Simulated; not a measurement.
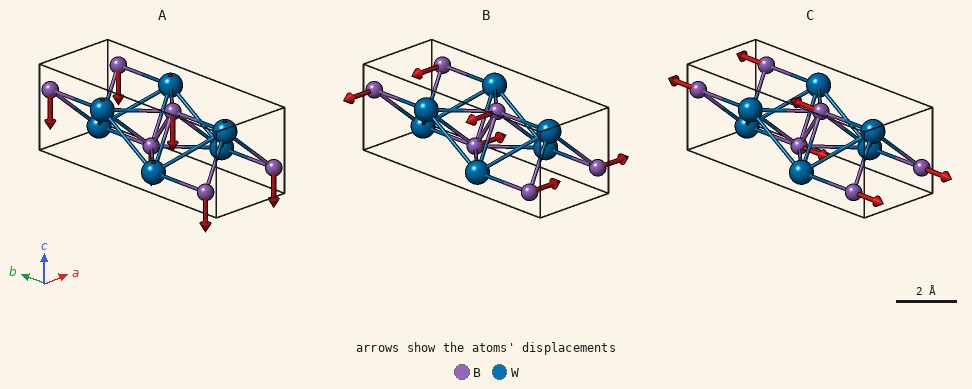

Modes of crystalline BW, space group Cmcm (No. 63), at the zone centre. The red arrows are the displacements of the atoms (eigenvector over the root of the mass), of arbitrary overall length and sign. The picture is a ball-and-stick view of the conventional cell (2 times the calculation's cell), seen from a free direction. Lengths and directions refer to the drawn axes.

These are results of an electronic-structure code, DFT PBE, scalar-relativistic, plane waves, PAW, not measurements.

The frequencies depend somewhat on the k-mesh and the smearing.

Which are infrared-active and which Raman-active?

A is B₁u, infrared-active by symmetry (480 cm⁻¹). B is B₁g, Raman-active by symmetry (550 cm⁻¹). C is A_g, Raman-active by symmetry (564 cm⁻¹). The crystal has a centre of inversion, so no mode is both. In a metal the free carriers screen the infrared response.

Time and hardware: the PBE phonon run behind this took 11 min on one thread of Intel Xeon Platinum 8259CL (Skylake/Cascade Lake), with a peak memory of 1.7 GiB. The host was shared with other jobs. The program was a development build.
